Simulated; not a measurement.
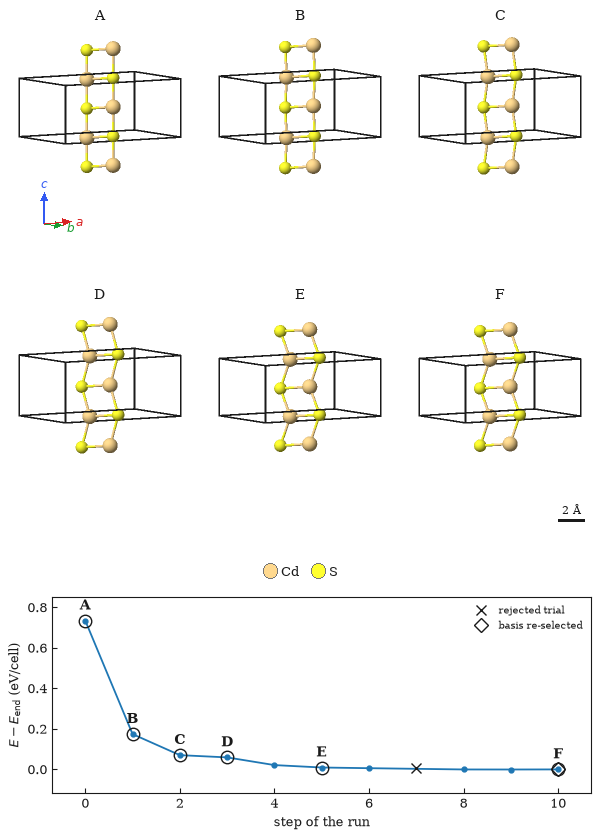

Frames of a relaxation of a wire of composition CdS, marked on the history of the run. Style: ball-and-stick. Shown: the cell of the calculation, with the vacuum cut short, from a free direction.

Case: ladder chain of atoms.

Method: DFT PBE, scalar-relativistic, plane waves, PAW. Set-up: plane-wave cutoff 420 eV; k-point mesh 1 × 1 × 14; occupations gaussian; smearing width 0.05 eV; collinear spin; cell relaxed at fixed a, b, alpha, beta, gamma; force threshold 0.01 eV/Å; at most 45 steps.

What happens along the run?

Answer. Over 8 accepted moves (10 points after the start) the energy falls by 0.735 eV per cell of the calculation. The largest force component goes from 1.7 to 0.0043 eV/Å. The line search rejected the trial step at point 7 of the run, counted from 0. The SCF was repeated once at an unchanged geometry on a basis and grid sized afresh for the cell, which shifted the energy by 0.5 meV per cell of the calculation at most. The largest moves relative to the structure's centre, 0.62 Å, are those of S atoms. By element the largest moves are S 0.62 Å, Cd 0.27 Å. Along the periodic axis the drawn cell goes c 4.619 → 4.532 Å (−1.9 %). Some distances before and after: Cd–S 2.425 → 2.769 Å, Cd–S 2.310 → 2.435 Å. Bond angles that change, for instance: Cd–S–Cd 180.0° → 137.0°, S–Cd–S 180.0° → 137.0°, Cd–S–Cd 90.0° → 68.5°. The program noted that the starting moments weren't kept. Energy changes below include the shifts from bases selected anew. From step 0 to 1: S atoms move most (0.14 Å), energy −0.561 eV per cell of the calculation. From step 1 to 2: S atoms move most (0.15 Å), energy −0.104 eV per cell of the calculation. From step 2 to 3: Cd and S atoms move most (0.18 Å), energy −11.1 meV per cell of the calculation. From step 3 to 5: S atoms move most (0.13 Å), energy −49.9 meV per cell of the calculation. From step 5 to 10: Cd atoms move most (0.04 Å), energy −9.4 meV per cell of the calculation.

Cost: a run of the PBE cell relaxation behind this (4 atoms in its input) took 2 min (wall time) on 2 threads of Arm Neoverse V2. Command: `dft run input.yaml --threads 2 --pin off --max-ram 5120MiB --backend cpu --events-out ev --progress --plain --runs-dir out`. The host was shared, and the program was a development build.
